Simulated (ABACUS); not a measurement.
# Au: band-structure run (part 2 of 2)

The same run, continued: Au (Fm-3m, 1 atom in the cell); Kohn-Sham DFT of a periodic cell, PBE, spin-orbit coupling, PseudoDojo NC FR 0.4 PBE standard, no spin polarisation (ABACUS 3.10.1); cutoff 1360.57 eV, fermi-dirac of 0.05 eV. The structure derives from an entry of the Crystallography Open Database. It belongs to a series of runs on one base structure; here: bands on the converged density.

Geometry of the input (Å; fractional positions):
```
0.0000  2.0350  2.0350
2.0350  0.0000  2.0350
2.0350  2.0350  0.0000
Au 0.0000  0.0000  0.0000
```

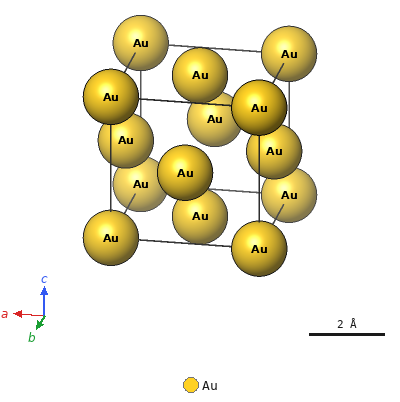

**Figure 1.** The structure (spheres-only view of the cell 4 times as large as that of the calculation, set on its symmetry axes, seen at an oblique angle).

Output, continued
```
 STATE ENERGY(eV) AND OCCUPATIONS    NSPIN == 4
 1/102 kpoint (Cartesian) = 0.0000 0.0000 0.0000 (481 pws)
       1       -84.5658     0.00980392
       2       -84.5658     0.00980392
       3       -47.1785     0.00980392
       4       -47.1785     0.00980392
       5       -31.3489     0.00980392
       6       -31.3489     0.00980392
       7       -31.3489     0.00980392
       8       -31.3489     0.00980392
       9        11.0474     0.00980392
      10        11.0474     0.00980392
      11        15.6518     0.00980392
      12        15.6518     0.00980392
      13        15.6518     0.00980392
      14        15.6518     0.00980392
      15        16.8392     0.00980392
      16        16.8392     0.00980392
      17        18.0772     0.00980392
      18        18.0772     0.00980392
      19        18.0772     0.00980392
      20        18.0772     0.00980392
      21        35.7088        0.00000
      22        35.7088        0.00000
      23        38.9840        0.00000
      24        38.9840        0.00000
      25        40.1222        0.00000
      26        40.1222        0.00000
      27        40.1222        0.00000
      28        40.1222        0.00000
      29        48.5688        0.00000
      30        48.5688        0.00000
      31        51.0035        0.00000
      32        51.0035        0.00000
      33        51.0035        0.00000
      34        51.0035        0.00000
      35        52.1509        0.00000
      36        52.1509        0.00000
      37        52.1832        0.00000
      38        52.1832        0.00000
      39        52.6187        0.00000
      40        52.6187        0.00000

 2/102 kpoint (Cartesian) = 0.0000 0.024570 0.0000 (482 pws)
       1       -84.5654     0.00980392
       2       -84.5654     0.00980392
       3       -47.1760     0.00980392
       4       -47.1760     0.00980392
       5       -31.3539     0.00980392
       6       -31.3539     0.00980392
       7       -31.3514     0.00980392
       8       -31.3514     0.00980392
       9        11.1657     0.00980392
      10        11.1657     0.00980392
      11        15.6332     0.00980392
      12        15.6332     0.00980392
      13        15.6889     0.00980392
      14        15.6889     0.00980392
      15        16.8560     0.00980392
      16        16.8560     0.00980392
      17        18.0239     0.00980392
      18        18.0239     0.00980392
      19        18.0971     0.00980392
      20        18.0971     0.00980392
      21        35.8604        0.00000
      22        35.8604        0.00000
      23        38.8533        0.00000
      24        38.8533        0.00000
      25        39.9155        0.00000
      26        39.9155        0.00000
      27        40.0989        0.00000
      28        40.0989        0.00000
      29        47.5567        0.00000
      30        47.5567        0.00000
      31        49.8354        0.00000
      32        49.8354        0.00000
      33        50.6009        0.00000
      34        50.6009        0.00000
      35        51.5669        0.00000
      36        51.5669        0.00000
      37        52.6807        0.00000
      38        52.6807        0.00000
      39        53.2954        0.00000
      40        53.2954        0.00000

 3/102 kpoint (Cartesian) = 0.0000 0.049140 0.0000 (483 pws)
       1       -84.5642     0.00980392
       2       -84.5642     0.00980392
       3       -47.1698     0.00980392
       4       -47.1698     0.00980392
       5       -31.3686     0.00980392
       6       -31.3686     0.00980392
       7       -31.3585     0.00980392
       8       -31.3585     0.00980392
       9        11.5143     0.00980392
      10        11.5143     0.00980392
      11        15.5594     0.00980392
      12        15.5594     0.00980392
      13        15.7927     0.00980392
      14        15.7927     0.00980392
      15        16.9278     0.00980392
      16        16.9278     0.00980392
      17        17.8837     0.00980392
      18        17.8837     0.00980392
      19        18.1606     0.00980392
      20        18.1606     0.00980392
      21        36.2968        0.00000
      22        36.2968        0.00000
      23        38.4404        0.00000
      24        38.4404        0.00000
      25        39.3307        0.00000
      26        39.3307        0.00000
      27        39.9287        0.00000
      28        39.9287        0.00000
      29        46.1234        0.00000
      30        46.1234        0.00000
      31        48.1194        0.00000
      32        48.1194        0.00000
      33        48.4266        0.00000
      34        48.4266        0.00000
      35        51.9072        0.00000
      36        51.9072        0.00000
      37        54.2636        0.00000
      38        54.2636        0.00000
      39        55.2299        0.00000
      40        55.2299        0.00000

 4/102 kpoint (Cartesian) = 0.0000 0.073710 0.0000 (487 pws)
       1       -84.5623     0.00980392
       2       -84.5623     0.00980392
       3       -47.1627     0.00980392
       4       -47.1627     0.00980392
       5       -31.3921     0.00980392
       6       -31.3921     0.00980392
       7       -31.3694     0.00980392
       8       -31.3694     0.00980392
       9        12.0692     0.00980392
      10        12.0692     0.00980392
      11        15.4028     0.00980392
      12        15.4028     0.00980392
      13        15.9381     0.00980392
      14        15.9381     0.00980392
      15        17.0925     0.00980392
      16        17.0925     0.00980392
      17        17.7218     0.00980392
      18        17.7218     0.00980392
      19        18.2747     0.00980392
      20        18.2747     0.00980392
      21        36.9652        0.00000
      22        36.9652        0.00000
      23        37.6820        0.00000
      24        37.6820        0.00000
      25        38.5176        0.00000
      26        38.5176        0.00000
      27        39.3510        0.00000
      28        39.3510        0.00000
      29        44.2810        0.00000
      30        44.2810        0.00000
      31        46.8118        0.00000
      32        46.8118        0.00000
      33        47.1713        0.00000
      34        47.1713        0.00000
      35        52.5051        0.00000
      36        52.5051        0.00000
      37        56.2742        0.00000
      38        56.2742        0.00000
      39        57.5379        0.00000
      40        57.5379        0.00000

 5/102 kpoint (Cartesian) = 0.0000 0.098280 0.0000 (489 pws)
       1       -84.5600     0.00980392
       2       -84.5600     0.00980392
       3       -47.1563     0.00980392
       4       -47.1563     0.00980392
       5       -31.4221     0.00980392
       6       -31.4221     0.00980392
       7       -31.3831     0.00980392
       8       -31.3831     0.00980392
       9        12.7717     0.00980392
      10        12.7717     0.00980392
      11        15.1691     0.00980392
      12        15.1691     0.00980392
      13        16.0902     0.00980392
      14        16.0902     0.00980392
      15        17.3593     0.00980392
      16        17.3593     0.00980392
      17        17.6548     0.00980392
      18        17.6548     0.00980392
      19        18.4425     0.00980392
      20        18.4425     0.00980392
      21        36.3949        0.00000
      22        36.3949        0.00000
      23        37.7664        0.00000
      24        37.7664        0.00000
      25        37.9249        0.00000
      26        37.9249        0.00000
      27        38.2488        0.00000
      28        38.2488        0.00000
      29        41.5095        0.00000
      30        41.5095        0.00000
      31        46.9884        0.00000
      32        46.9884        0.00000
      33        47.2585        0.00000
      34        47.2585        0.00000
      35        53.2720        0.00000
      36        53.2720        0.00000
      37        55.1425        0.00000
      38        55.1425        0.00000
      39        57.8413        0.00000
      40        57.8413        0.00000

 6/102 kpoint (Cartesian) = 0.0000 0.12285 0.0000 (489 pws)
       1       -84.5574     0.00980392
       2       -84.5574     0.00980392
       3       -47.1480     0.00980392
       4       -47.1480     0.00980392
       5       -31.4542     0.00980392
       6       -31.4542     0.00980392
       7       -31.3982     0.00980392
       8       -31.3982     0.00980392
       9        13.4761     0.00980392
      10        13.4761     0.00980392
      11        14.8943     0.00980392
      12        14.8943     0.00980392
      13        16.2990     0.00980392
      14        16.2990     0.00980392
      15        17.6999     0.00980392
      16        17.6999     0.00980392
      17        17.7994     0.00980392
      18        17.7994     0.00980392
      19        18.6646     0.00980392
      20        18.6646     0.00980392
      21        34.8194        0.00000
      22        34.8194        0.00000
      23        36.7418        0.00000
      24        36.7418        0.00000
      25        37.4826        0.00000
      26        37.4826        0.00000
      27        38.7017        0.00000
      28        38.7017        0.00000
      29        38.7981        0.00000
      30        38.7981        0.00000
      31        48.0830        0.00000
      32        48.0830        0.00000
      33        48.2272        0.00000
      34        48.2272        0.00000
      35        53.0057        0.00000
      36        53.0057        0.00000
      37        54.3003        0.00000
      38        54.3003        0.00000
      39        58.9434        0.00000
      40        58.9434        0.00000

[... levels at 96 further k points ...]

 --------------------------------------------
 !FINAL_ETOT_IS -4014.412875894212 eV
 --------------------------------------------

 Output bands in file: OUT.Au/BANDS_1.dat
```

Standard output
```
ABACUS v3.10.1

               Atomic-orbital Based Ab-initio Computation at UStc

%%%%%%%%%%%%%%%%%%%%%%%%%%%%%%%%%%%%%%%%%%%%%%%%%%%%%%%%%%%%%%%%%%%%%%%%%%%%%%%%%%%%%%%%%%%%%%%%%%%%%%%%%
 Warning: the number of valence electrons in pseudopotential > 11 for Au: [Xe] 4f14 5d10 6s1
 Pseudopotentials with additional electrons can yield (more) accurate outcomes, but may be less efficient.
 If you're confident that your chosen pseudopotential is appropriate, you can safely ignore this warning.
%%%%%%%%%%%%%%%%%%%%%%%%%%%%%%%%%%%%%%%%%%%%%%%%%%%%%%%%%%%%%%%%%%%%%%%%%%%%%%%%%%%%%%%%%%%%%%%%%%%%%%%%%

 UNIFORM GRID DIM        : 36 * 36 * 36
 UNIFORM GRID DIM(BIG)   : 12 * 12 * 12
 ---------------------------------------------------------
 ---------------------------------------------------------
 SPIN    KPOINTS         PROCESSORS  THREADS     NBASE
 4       102             4           4           52
 ---------------------------------------------------------
 Use Systematically Improvable Atomic bases
 ---------------------------------------------------------
 ELEMENT ORBITALS        NBASE       NATOM       XC
 Au      3s2p2d1f-7au    26          1
 ---------------------------------------------------------
 Initial plane wave basis and FFT box
 ---------------------------------------------------------
 -------------------------------------------
 NONSELF-CONSISTENT :
 -------------------------------------------
 START CHARGE      : file
 ITER     TMAGX      TMAGY      TMAGZ       AMAG        ETOT/eV          EDIFF/eV         DRHO
 GE1     -1.41e-14   1.09e-14   2.07e-15   3.32e-14  -4.01441288e+03   0.00000000e+00   0.0000e+00
```

Key numbers

| quantity | value |
| --- | --- |
| outcome | converged |
| space group (tolerance 0.01 Å) | Fm-3m (225) |
| electrons treated | 19 |
| Fermi energy of the self-consistent step | 20.641 eV |

Points of doubt noted for this run: home made orbitals.

Hardware: 4 MPI ranks of Intel Xeon 6975P-C (Granite Rapids). The host was shared with other jobs.
